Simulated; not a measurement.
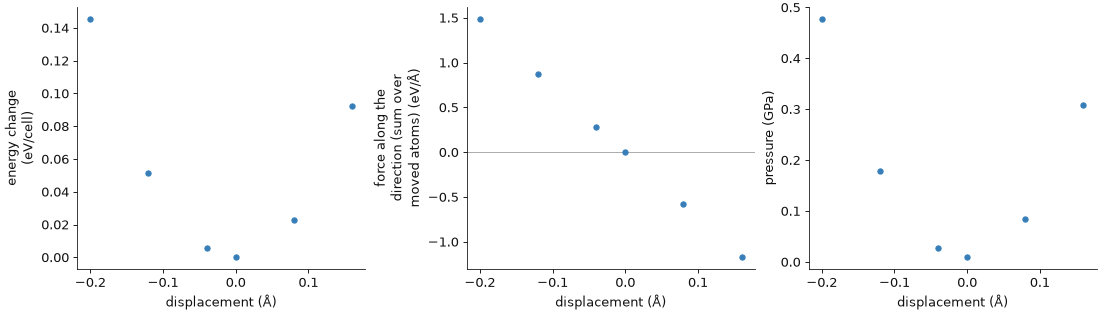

The picture above shows the energy change, force along the direction (sum over moved atoms) and pressure against displacement for TiAl, space group Pm-3m (No. 221).

Starting cell:
```xyz
8
Lattice="-3.1565 3.1565 3.1565 3.1565 -3.1565 3.1565 3.1565 3.1565 -3.1565" Properties=species:S:1:pos:R:3 pbc="T T T"
Ti    3.1565    0.0000    0.0000
Ti    0.0000    3.1565    0.0000
Ti    0.0000    0.0000    3.1565
Ti    0.0000    0.0000    0.0000
Al    1.5782    1.5782    1.5782
Al    1.5782    1.5782   -1.5782
Al    1.5782   -1.5782    1.5782
Al   -1.5782    1.5782    1.5782
```

Computed with an electronic-structure code: one atom of a crystal moved along a line, all else fixed, by plane-wave density functional theory with PAW datasets, free energies less that of the undisturbed cell, pressure positive in compression; scalar-relativistic. Level: PBEsol, no spin polarisation.

- wave cutoff: 420 eV
- k mesh: 14×14×14
- occupations: Gaussian
- smearing width: 0.15 eV
- k shift: (0, 0, 0) (mesh steps)
- start: relaxed
- moved atom: 5
- direction: (0.5774, −0.5774, −0.5774) (Cartesian unit vector)

**Is the starting structure at a minimum along this coordinate?**

Yes: the energy rises on both sides of the starting structure, which is therefore a minimum along this path.

**How does the force along the direction (sum over moved atoms) vary with displacement?**

It falls from 1.49 eV/Å at displacement −0.20 Å to −1.17 eV/Å at 0.16 Å, and changes sign near 0.00 Å.

**Read off the course of the pressure.**

It goes from 0.478 GPa at displacement −0.20 Å to 0.309 GPa at 0.16 Å, not monotonically, with a low of 0.009 GPa at 0.00 Å.

Time and hardware: 6 of the runs behind this (PBEsol single point; inputs of 8 atoms) took 10 to 44 s of wall time each (median 43 s), on one thread of AMD EPYC 9R45 (Zen 5). Launch command: `dft run input.yaml --threads 1 --pin off --max-ram 2560MiB --backend cpu --events-out ev --progress --plain --runs-dir out`. The hosts were shared with other jobs. The program was a development build.
